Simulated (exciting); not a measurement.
**Cd: 7 runs along one coordinate**

System: Cd (2 atoms in the cell).
Method: Kohn-Sham DFT of a periodic cell, PBE, all-electron LAPW+lo, shipped species files, no spin polarisation (exciting sodium).

The 7 runs differ only in the geometry, by an even scaling of the cell at fixed fractional positions. The structure derives from an entry of the Crystallography Open Database.

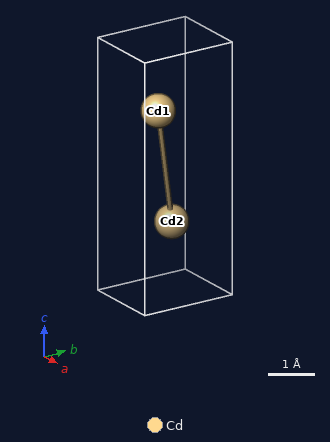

Figure 1. The structure of run 4 (ball-and-stick view of the cell of the calculation, seen slightly off an axis; atoms are numbered from 1 in the order of the input).

**Input of run 4**
```
<input>
  <title>Cd</title>
  <structure speciespath="./" tshift="false">
    <crystal scale="1">
      <basevect>5.629248460864 0.000000000000 0.000000000000</basevect>
      <basevect>-2.814624230432 4.875072171377 0.000000000000</basevect>
      <basevect>0.000000000000 0.000000000000 10.615819964004</basevect>
    </crystal>
    <species speciesfile="Cd.xml" rmt="2.3">
      <atom coord="0.666666666700 0.333333333300 0.750000000000"/>
      <atom coord="0.333333333300 0.666666666700 0.250000000000"/>
    </species>
  </structure>
  <groundstate do="fromscratch" ngridk="10 10 5" rgkmax="9" gmaxvr="14" lmaxapw="10" lmaxmat="10" lmaxvr="8" xctype="GGA_PBE" stype="Fermi Dirac" swidth="0.00183747" nempty="10" ValenceRelativity="iora*" epsengy="1e-05" epspot="1e-05" maxscl="60" tforce="true" outputlevel="normal"/>
  <properties>
    <chargedensityplot>
      <plot3d>
        <box grid="15 15 29">
          <origin coord="0 0 0"/>
          <point coord="1 0 0"/>
          <point coord="0 1 0"/>
          <point coord="0 0 1"/>
        </box>
      </plot3d>
    </chargedensityplot>
    <elfplot>
      <plot3d>
        <box grid="15 15 29">
          <origin coord="0 0 0"/>
          <point coord="1 0 0"/>
          <point coord="0 1 0"/>
          <point coord="0 0 1"/>
        </box>
      </plot3d>
    </elfplot>
    <exccplot>
      <plot3d>
        <box grid="15 15 29">
          <origin coord="0 0 0"/>
          <point coord="1 0 0"/>
          <point coord="0 1 0"/>
          <point coord="0 0 1"/>
        </box>
      </plot3d>
    </exccplot>
  </properties>
</input>
```

Command:
```bash
OMP_NUM_THREADS=1 exciting_smp
```

Run 3 has the same physical settings and fractional positions; its lattice vectors (Å) are:
```
   2.958877    0.000000    0.000000
  -1.479438    2.562463    0.000000
   0.000000    0.000000    5.579947
```

**Results, with one run withheld**

| run | volume per atom (Å³) | free energy per atom, from the lowest run given (meV) |
| --- | --- | --- |
| 1 | 20.290 | 50.30 |
| 2 | 20.722 | 32.44 |
| 3 | 21.154 | ? |
| 4 | 21.585 | 9.94 |
| 5 | 22.017 | 3.55 |
| 6 | 22.449 | 0.29 |
| 7 | 22.880 | 0.00 |

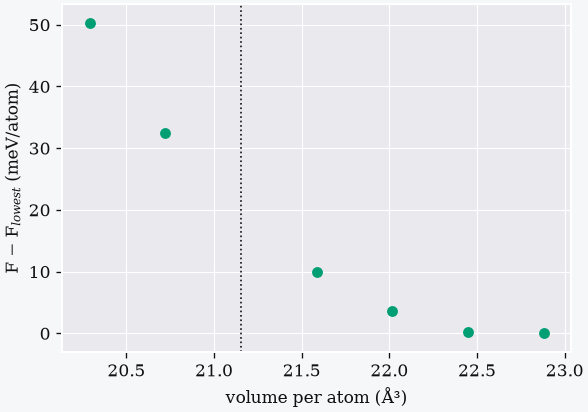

Figure 2. Free energy per atom of the runs given; the dotted line marks run 3.

What should run 3 give?

A cubic polynomial in V^(−2/3) (the Birch–Murnaghan form), fitted to the 6 runs given, misses them by at most 0.20 meV per atom. With x = V^(−2/3) − 0.12883 Å⁻², it reads F = 9.0211 + 4344.9 x + 5.2477e+05 x² + 2.7713e+06 x³ (meV per atom). At run 3 it gives 19.25 meV per atom, and the run itself gives 19.13. The fit has its minimum at 22.752 Å³ per atom, where V d²F/dV² gives 47.5 GPa. Cell shape and fractional positions are held, so this is the stiffness under even scaling; the relaxed bulk modulus wasn't computed.

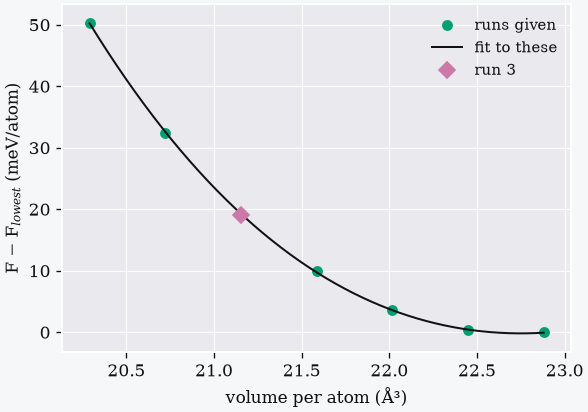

Figure 3. The fit and the withheld run.

**Some lines of the output (run 3)**
```
[...]
 Absolute change in total energy   (target) :  0.565376E-04  ( 0.100000E-04)
 Total energy                               :    -11192.04435119
 Fermi energy                               :         0.27196866
 DOS at Fermi energy (states/Ha/cell)       :         7.10177647
 Absolute change in total energy   (target) :  0.494485E-04  ( 0.100000E-04)
 Total energy                               :    -11192.04434528
 Fermi energy                               :         0.27196867
 DOS at Fermi energy (states/Ha/cell)       :         7.10177434
 Absolute change in total energy   (target) :  0.591062E-05  ( 0.100000E-04)
 Total energy                               :    -11192.04434537
 DOS at Fermi energy (states/Ha/cell)       :         7.10177444
 Absolute change in total energy   (target) :  0.957061E-07  ( 0.100000E-04)
 Total energy                               :    -11192.04434545
 DOS at Fermi energy (states/Ha/cell)       :         7.10177445
```

Wall-clock times with 2 atoms in the input: PBE equation of state (6 runs), 2.6 to 3.9 min each; PBE single point, 4.3 min. They ran on one thread of Arm Neoverse N1. Each time covers all that its run computed. The hosts were shared with other jobs.
